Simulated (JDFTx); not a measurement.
## Single-point calculation at one volume of an equation of state, with input and output: PtSe2

PtSe2 (P-3m1, 3 atoms in the cell), computed with Kohn-Sham DFT of a periodic cell, PBEsol, PseudoDojo-SR-PBEsol-0.4.1-standard, no spin polarisation (JDFTx 1.7.0 (patched build)).

The structure derives from an entry of the Crystallography Open Database. It belongs to a series of runs on one base structure; here: volume scaled by 1.02.

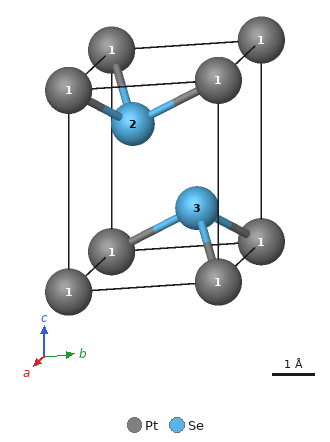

*The input geometry (ball-and-stick view of the cell of the calculation, seen slightly off an axis; atoms are numbered from 1 in the order of the input). An atom can appear more than once, as a periodic image.*

## Summary

| quantity | value |
| --- | --- |
| outcome | converged |
| space group (tolerance 0.01 Å) | P-3m1 (164) |
| electrons treated | 50 |
| free energy | −9363.1540 eV |
| Fermi energy | 13.270 eV |
| gap on the k-point mesh | none (metallic) |
| pressure | −0.56 GPa |
| largest force (length of the vector) | 0.092 eV/Å |
| hardware | 1 thread of Intel Xeon (Granite Rapids), 32 GiB of memory available, shared host |
| wall time | 3.4 min |
| peak memory | 0.43 GiB |

Spin–orbit coupling is left out, which matters for Pt.

## The input
```
lattice \
    7.0839463476    -3.5419731738     0.0000000000 \
    0.0000000000     6.1348774961     0.0000000000 \
    0.0000000000     0.0000000000     9.6291451159
coords-type Lattice
ion Pt     0.0000000000     0.0000000000     0.0000000000 1
ion Se     0.6666666667     0.3333333333     0.7500000000 1
ion Se     0.3333333333     0.6666666667     0.2500000000 1

ion-species pseudo/Pt.upf
ion-species pseudo/Se.upf
elec-cutoff 43 344
elec-ex-corr gga-PBEsol
kpoint-folding 8 8 5
elec-smearing Fermi 0.0018374661
elec-n-bands 33
electronic-SCF nIterations 100 energyDiffThreshold 1e-09
electronic-minimize nIterations 30 energyDiffThreshold 1e-7
forces-output-coords Cartesian

dump-name run.$VAR
dump End Ecomponents EigStats BandEigs Kpoints Forces Stress
```

Launch command:
```bash
jdftx -c 1 -i PtSe2.in -o PtSe2.out
```

## What the program printed
```
*************** JDFTx 1.7.0 (patched build) ***************

Input parsed successfully to the following command list (including defaults):
[... the input with its defaults ...]

---------- Setting up symmetries ----------

Found 24 point-group symmetries of the bravais lattice
Found 12 space-group symmetries with basis
Applied RMS atom displacement 3.3394e-10 bohrs to make symmetries exact.

---------- Initializing the Grid ----------
R =
[      7.08395     -3.54197            0  ]
[            0      6.13488            0  ]
[            0            0      9.62915  ]
unit cell volume = 418.474
G =
[   0.886961   0.512087         -0  ]
[          0    1.02417          0  ]
[          0         -0   0.652517  ]
Minimum fftbox size, Smin = [  60  60  84  ]
Chosen fftbox size, S = [  60  60  84  ]

---------- Initializing tighter grid for wavefunction operations ----------
R =
[      7.08395     -3.54197            0  ]
[            0      6.13488            0  ]
[            0            0      9.62915  ]
unit cell volume = 418.474
G =
[   0.886961   0.512087         -0  ]
[          0    1.02417          0  ]
[          0         -0   0.652517  ]
Minimum fftbox size, Smin = [  44  44  60  ]
Chosen fftbox size, S = [  48  48  60  ]

---------- Exchange Correlation functional ----------
Initalized PBEsol GGA exchange.
Initalized PBEsol GGA correlation.

---------- Setting up pseudopotentials ----------
Width of ionic core gaussian charges (only for fluid interactions / plotting) set to 0

Reading pseudopotential file 'pseudo/Pt.upf':
  'Pt' pseudopotential, 'PBESOL' functional
  Generated using ONCVPSP code by D. R. Hamann
  18 valence electrons, 4 orbitals, 8 projectors, 1001 radial grid points, with lMax = 3
    5S    l: 0   occupation:  2.0   eigenvalue: -3.744084
    5P    l: 1   occupation:  6.0   eigenvalue: -2.059473
    5D    l: 2   occupation:  9.0   eigenvalue: -0.226650
    6S    l: 0   occupation:  1.0   eigenvalue: -0.209389
  Core radius for overlap checks: 1.88 bohrs.

Reading pseudopotential file 'pseudo/Se.upf':
  'Se' pseudopotential, 'PBESOL' functional
  Generated using ONCVPSP code by D. R. Hamann
  16 valence electrons, 3 orbitals, 6 projectors, 1001 radial grid points, with lMax = 2
    3D    l: 2   occupation: 10.0   eigenvalue: -1.952113
    4S    l: 0   occupation:  2.0   eigenvalue: -0.635470
    4P    l: 1   occupation:  4.0   eigenvalue: -0.239251
  Core radius for overlap checks: 1.83 bohrs.

Initialized 2 species with 3 total atoms.

Folded 1 k-points by 8x8x5 to 320 k-points.

---------- Setting up k-points, bands, fillings ----------
Reduced to 40 k-points under symmetry.
Computing the number of bands and number of electrons
Calculating initial fillings.
nElectrons:  50.000000   nBands: 33   nStates: 40

----- Setting up reduced wavefunction bases (one per k-point) -----
average nbasis = 5635.778 , ideal nbasis = 5635.930

---------- Setting up ewald sum ----------
Optimum gaussian width for ewald sums = 2.484732 bohr.
Real space sum over 1089 unit cells with max indices [  5  5  4  ]
Reciprocal space sum over 2535 terms with max indices [  6  6  7  ]

---------- Allocating electronic variables ----------
Initializing wave functions:  linear combination of atomic orbitals
Note: number of bands (33) exceeds available atomic orbitals (28)
Pt pseudo-atom occupations:   s ( 2 0 )  p ( 6 )  d ( 10 )
Se pseudo-atom occupations:   s ( 2 )  p ( 4 )  d ( 10 )
	FillingsUpdate:  mu: +0.546294808  nElectrons: 50.000000
LCAOMinimize: Iter:   0  F: -343.0544244050398675  |grad|_K:  1.144e-02  alpha:  1.000e+00
	FillingsUpdate:  mu: +0.700116311  nElectrons: 50.000000
LCAOMinimize: Iter:   1  F: -343.6205367014898115  |grad|_K:  5.896e-03  alpha:  4.556e-01  linmin:  1.385e-01  cgtest: -1.250e+00
LCAOMinimize: 	Bad step direction: g.d > 0.
[... 18 lines of inner loops ...]
LCAOMinimize: Iter:   8  F: -343.9659672359209139  |grad|_K:  9.320e-07  alpha:  4.636e-01  linmin: -3.151e-04  cgtest:  6.940e-03
	FillingsUpdate:  mu: +0.500996691  nElectrons: 50.000000
LCAOMinimize: Iter:   9  F: -343.9659672507431765  |grad|_K:  8.200e-08  alpha:  7.832e-01  linmin: -5.945e-04  cgtest:  1.090e-03
LCAOMinimize: Converged (|Delta F|<1.000000e-06 for 2 iters).

-------- Electronic minimization -----------
Will mix electronic density at each iteration.
	FillingsUpdate:  mu: +0.500996691  nElectrons: 50.000000
	FillingsUpdate:  mu: +0.491024777  nElectrons: 50.000000
SCF: Cycle:  0   F: -344.063352959537951   dF: -9.739e-02   |Residual|: 9.898e-02   |deigs|: 1.376e-01
	FillingsUpdate:  mu: +0.489437176  nElectrons: 50.000000
SCF: Cycle:  1   F: -344.086542264803711   dF: -2.319e-02   |Residual|: 5.186e-02   |deigs|: 1.131e-02
	FillingsUpdate:  mu: +0.486403474  nElectrons: 50.000000
SCF: Cycle:  2   F: -344.088342835315473   dF: -1.801e-03   |Residual|: 2.143e-02   |deigs|: 5.501e-03
	FillingsUpdate:  mu: +0.487310467  nElectrons: 50.000000
SCF: Cycle:  3   F: -344.089538843692878   dF: -1.196e-03   |Residual|: 8.560e-03   |deigs|: 2.969e-03
	FillingsUpdate:  mu: +0.487531717  nElectrons: 50.000000
SCF: Cycle:  4   F: -344.089558748411946   dF: -1.990e-05   |Residual|: 2.083e-03   |deigs|: 6.281e-04
	FillingsUpdate:  mu: +0.487553653  nElectrons: 50.000000
SCF: Cycle:  5   F: -344.089562185902594   dF: -3.437e-06   |Residual|: 8.601e-04   |deigs|: 1.630e-04
	FillingsUpdate:  mu: +0.487645056  nElectrons: 50.000000
SCF: Cycle:  6   F: -344.089563273354770   dF: -1.087e-06   |Residual|: 2.164e-04   |deigs|: 1.302e-04
	FillingsUpdate:  mu: +0.487655339  nElectrons: 50.000000
SCF: Cycle:  7   F: -344.089563540017650   dF: -2.667e-07   |Residual|: 9.424e-05   |deigs|: 1.507e-05
	FillingsUpdate:  mu: +0.487654757  nElectrons: 50.000000
SCF: Cycle:  8   F: -344.089563677044964   dF: -1.370e-07   |Residual|: 3.169e-05   |deigs|: 2.018e-05
	FillingsUpdate:  mu: +0.487656044  nElectrons: 50.000000
SCF: Cycle:  9   F: -344.089563711632820   dF: -3.459e-08   |Residual|: 1.413e-05   |deigs|: 8.786e-06
	FillingsUpdate:  mu: +0.487656450  nElectrons: 50.000000
SCF: Cycle: 10   F: -344.089563731941325   dF: -2.031e-08   |Residual|: 7.495e-06   |deigs|: 1.060e-05
	FillingsUpdate:  mu: +0.487656364  nElectrons: 50.000000
SCF: Cycle: 11   F: -344.089563738143681   dF: -6.202e-09   |Residual|: 2.102e-06   |deigs|: 5.449e-06
	FillingsUpdate:  mu: +0.487656353  nElectrons: 50.000000
SCF: Cycle: 12   F: -344.089563742736402   dF: -4.593e-09   |Residual|: 1.818e-06   |deigs|: 8.438e-06
	FillingsUpdate:  mu: +0.487656328  nElectrons: 50.000000
SCF: Cycle: 13   F: -344.089563743806536   dF: -1.070e-09   |Residual|: 1.607e-06   |deigs|: 4.434e-06
	FillingsUpdate:  mu: +0.487656341  nElectrons: 50.000000
SCF: Cycle: 14   F: -344.089563744574775   dF: -7.682e-10   |Residual|: 2.221e-06   |deigs|: 6.823e-06
	FillingsUpdate:  mu: +0.487656310  nElectrons: 50.000000
SCF: Cycle: 15   F: -344.089563744743657   dF: -1.689e-10   |Residual|: 4.945e-06   |deigs|: 3.731e-06
SCF: Converged (|Delta E|<1.000000e-09 for 2 iters).

Setting wave functions to eigenvectors of Hamiltonian

# Stress tensor in Cartesian coordinates [Eh/a0^3]:
[  1.30911e-05            0            0  ]
[            0  1.30911e-05            0  ]
[            0            0  3.06988e-05  ]

# Ionic positions in lattice coordinates:
ion Pt   0.000000000000000   0.000000000000000   0.000000000000000 1
ion Se   0.666666666666667   0.333333333333333   0.750000000000000 1
ion Se   0.333333333333333   0.666666666666667   0.250000000000000 1

# Forces in Cartesian coordinates:
force Pt   0.000000000000000  -0.000000000000000   0.000000000000000 1
force Se   0.000000000000000  -0.000000000000000  -0.001785282712734 1
force Se  -0.000000000000000   0.000000000000000   0.001785282712734 1

# Energy components:
   Eewald =     -217.5095833809020576
       EH =       99.3548846196468958
     Eloc =     -279.8949335176194495
      Enl =      -97.2480823077637666
      Exc =      -71.5822565860791542
 Exc_core =       28.7305224530952579
       KE =      194.0601074905908092
-------------------------------------
     Etot =     -344.0893412290314473
       TS =        0.0002225157122116
-------------------------------------
        F =     -344.0895637447436570

IonicMinimize: Iter:   0  F: -344.089563744743657  |grad|_K:  8.416e-04
IonicMinimize: None of the convergence criteria satisfied after 0 iterations.

#--- Lowdin population analysis ---
# oxidation-state Pt +0.483
# oxidation-state Se -0.139 -0.139

Dumping 'run.eigStats' ...
	eMin: -3.174034 at state 0 ( [ +0.000000 +0.000000 +0.000000 ] spin 0 )
	HOMO: +0.482928 at state 3 ( [ +0.000000 +0.125000 +0.000000 ] spin 0 )
	mu  : +0.487656
	LUMO: +0.488333 at state 4 ( [ +0.000000 +0.125000 +0.200000 ] spin 0 )
	eMax: +0.938439 at state 0 ( [ +0.000000 +0.000000 +0.000000 ] spin 0 )
	HOMO-LUMO gap: +0.005405
	Optical gap  : +0.018143 at state 9 ( [ +0.000000 +0.250000 +0.200000 ] spin 0 )
Done!
```

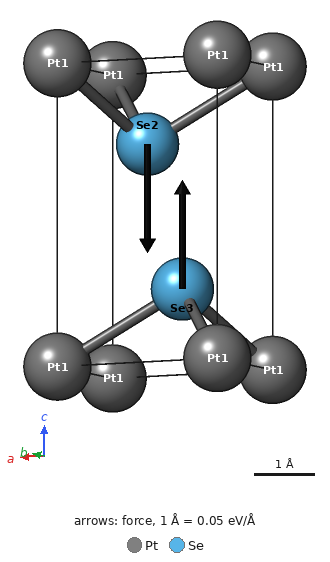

*Forces on the atoms as black arrows (ball-and-stick view of the cell of the calculation, seen at an oblique angle; atoms are numbered from 1 in the order of the input).*

The largest act on Se2, Se3 (0.09 eV/Å). The geometry is not a stationary point of this energy.
